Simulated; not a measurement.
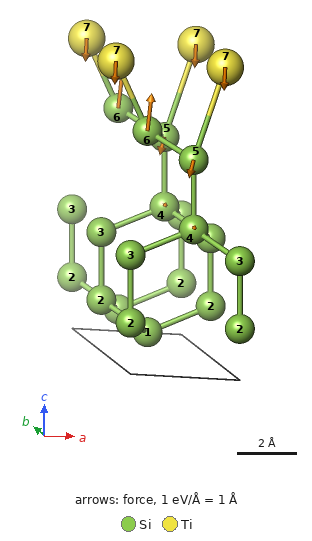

Starting geometry of a slab of composition TiSi$_{6}$ (cut from the Fd-3m phase) with the computed forces as orange arrows. A ball-and-stick model of the 1 × 2 repeat of the cell, outlined in the plane, without the vacuum, seen slightly off an axis.

Case: Ti put at a bridge Si-Si site. The slab is the (1 1 1) face of Si with Ti on it. 3 atoms are held fixed.

These are results of an electronic-structure code, DFT PBEsol, scalar-relativistic, plane waves, PAW, not measurements. Settings: plane-wave cutoff 420 eV; k-point mesh 9 × 9 × 1; occupations gaussian; smearing width 0.05 eV; collinear spin; dipole correction; atoms relaxed in a fixed cell; force threshold 0.03 eV/Å; at most 70 steps.

Q: What follows when this structure is relaxed?

A: It isn't relaxed: the largest force vector, on Si6, is 1.32 eV/Å. The final displacements follow the starting forces only in part (cosine between the two patterns 0.51). The largest move is that of Ti7, 1.39 Å at 53° to the normal (−c side). Largest moves by element: Ti 1.39 Å, Si 0.35 Å. The cell doesn't change. Near-neighbour distances that change, for instance: Si6–Ti7 3.842 → 2.568 Å, Si5–Ti7 3.343 → 2.405 Å, Si5–Si6 2.318 → 2.481 Å, Si6–Ti7 (another image) 2.717 → 2.569 Å. New near contacts form: Si6–Ti7 (3.84 → 2.57 Å). Among the angles between lasting bonds that change: Si5–Si6–Ti7 82.8° → 56.9°, Si6–Si5–Ti7 83.4° → 63.4°, Si4–Si5–Ti7 160.6° → 179.8°. Over 9 geometry steps the energy falls by 1.507 eV per cell of the calculation. The largest force component left free by the constraints goes from 1.3 to 0.013 eV/Å. The program noted that the starting moments weren't kept. The run may lie on a higher electronic state than the lowest, so the end point isn't shown to be the ground-state structure.

Limits of the set-up: the periodic images lie only 3.8 Å apart, so the values are limited by the cell's size.

The PBEsol relaxation behind this (7 atoms in its input) took 6.2 min of wall time on one thread of Intel Xeon 6975P-C (Granite Rapids), with a peak memory of 0.87 GiB. Launch command: `dft run input.yaml --threads 1 --pin off --max-ram 2560MiB --backend cpu --events-out ev --progress --plain --runs-dir out`. The host was shared with other jobs. The program was a development build.
